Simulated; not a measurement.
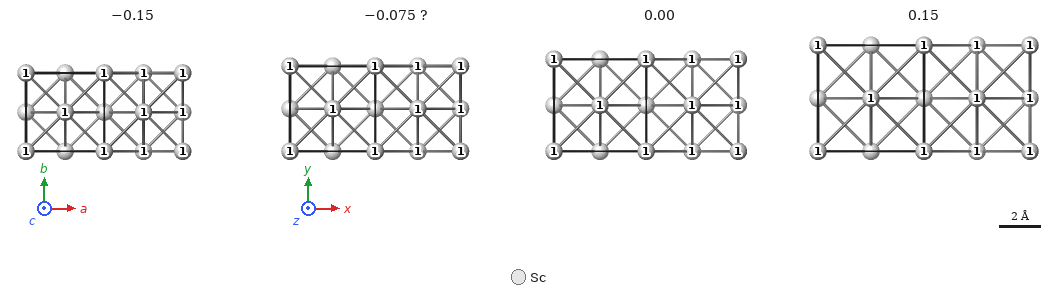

A scan of a crystal of Sc (Fm-3m): the cell is strained equally along x and y, with the atoms kept at their fractional coordinates. x, y and z are the Cartesian axes of the input. The picture is a ball-and-stick view of the conventional cell (4 times the calculation's cell), repeated 2 × 1 × 1 with one cell outlined, seen along the c axis. Lengths and directions refer to the drawn axes.

These are results of DFT r2SCAN, scalar-relativistic, plane waves, PAW, not measurements. Settings: plane-wave cutoff 500 eV; k-point mesh 18 × 18 × 18; occupations gaussian; smearing width 0.15 eV; no spin polarisation. Energies (free energies at the smearing named) are counted from the cell as listed in its source, which wasn't relaxed.

| strain | ΔE (meV/atom) |
| --- | --- |
| −0.1500 | 694 |
| −0.1125 | 407 |
| −0.0750 | ? |
| −0.0375 | 72 |
| 0.0000 | 0 |
| 0.0375 | −20 |
| 0.0750 | 5 |
| 0.1125 | 68 |
| 0.1312 | 111 |
| 0.1500 | 162 |

**One row is withheld. What is its energy?**

A straight line between the two neighbours gives 240 meV/atom. A cubic through the four nearest rows (−0.1500, −0.1125, −0.0375, 0.0000) gives, with Lagrange weights, (−0.1667)(694) + (0.6667)(407) + (0.6667)(72) + (−0.1667)(0) = 204 meV/atom. The calculation gives 204 meV/atom, so the cubic is right to the digits shown and the straight line 36 meV/atom too high, as the curve bends upwards here.

The whole profile:

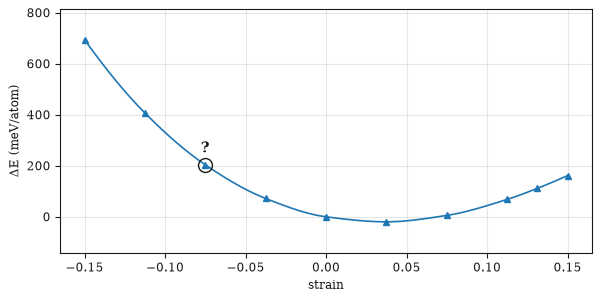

Cost: 10 of the runs behind this (r2SCAN single point) took 7.1 to 18 s of wall time each (median 14 s), on one thread of Arm Neoverse V1. Launch command: `dft run input.yaml --threads 1 --pin off --max-ram 2560MiB --backend cpu --events-out ev --progress --plain --runs-dir out`. The hosts were shared with other jobs. The program was a development build.
